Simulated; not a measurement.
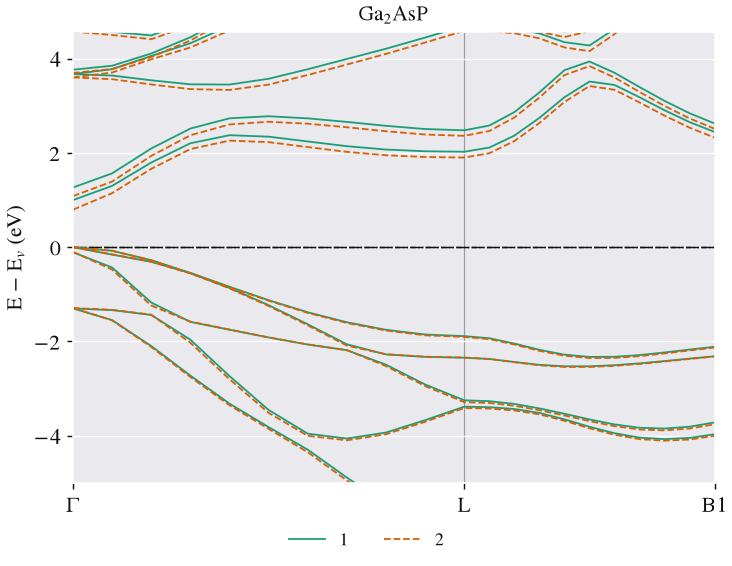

Band structures of Ga₂AsP, space group R3m, 4 atoms in the primitive cell (a = 3.930 Å, c = 19.252 Å (hexagonal axes)), by two methods on the same cell. Each is counted from its own valence-band top.

Q: Which curve is which? The methods: LDA, PBE.

A: 1 is PBE; 2 is LDA. PBE gives a gap of 1.00 eV along the path and LDA gives a gap of 0.79 eV along the path.

Settings. PBE: all-electron LAPW, no spin polarisation, no spin-orbit coupling, 8×8×8 k mesh, Fermi-Dirac smearing of 0.05 eV. LDA: all-electron LAPW, no spin polarisation, no spin-orbit coupling, 8×8×8 k mesh, Fermi-Dirac smearing of 0.05 eV.

In reduced coordinates of the cell that was run, L is (0.5, 0, 0) and B1 is (0.5, 0.188, −0.188). Spin-orbit coupling is left out, which matters for As. LDA, GGA and most meta-GGA functionals understate gaps. The cell comes from a database of computed structures, and whether it is the stable form of this composition wasn't checked.

Wall-clock times with 4 atoms in the input: LDA band structure, 58 s; PBE band structure, 71 s. They ran on 2 threads of Intel Xeon Platinum 8259CL (Skylake/Cascade Lake). This isn't a like-for-like benchmark. The hosts were shared, so the times are rough. The program was a development build.
